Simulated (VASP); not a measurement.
System: wurtzite ZnS, space group P6_3mc, 4 atoms in the cell.

Space group P6_3mc (No. 186). a = 3.786 Å, b = 3.786 Å, c = 6.212 Å, α = 90.00°, β = 90.00°, γ = 120.00°
```json
{"atom": "Zn", "site": "2b", "symmetry": "3m.", "x": "0.3333", "y": "0.6667", "z": "0.0054"}
{"atom": "S", "site": "2b", "symmetry": "3m.", "x": "0.3333", "y": "0.6667", "z": "0.3796"}
```

VASP 6.6.1; r2SCAN, VASP PAW PBE potentials, release 64 (Zn, S), no spin polarisation, no spin-orbit coupling, 9×9×5 k mesh, 520 eV cutoff.

What will the density of states look like?

There is a gap; over the k points computed it is 2.87 eV (direct to within 0.02 eV). Within the window shown, the tallest peak of the filled states lies 6.2 eV under the valence-band top, at about 21 states per eV and cell.

The PAW data sets were made with another functional. LDA, GGA and most meta-GGA functionals understate gaps. The usual form of ZnS is zincblende, though both occur. The cell was relaxed beforehand with PBEsol.

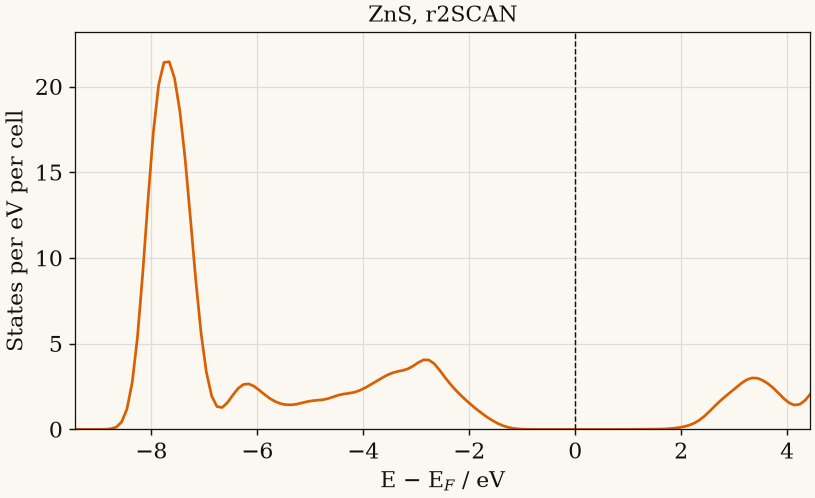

Density of states. Energies are counted from the Fermi level, put mid-gap where there is a gap. The DOS curve is built from the levels of the k mesh with Gaussians 0.55 eV wide, which also blur the band edges; ripples of that width can come from the mesh.

Run time: the r2SCAN band structure behind this (4 atoms in its input) took 5.1 min of wall time on one MPI rank of Intel Xeon 6975P-C (Granite Rapids). The command was `mpirun -np 1 vasp_std > vasp.out`. The host was shared with other jobs, which can slow a run.
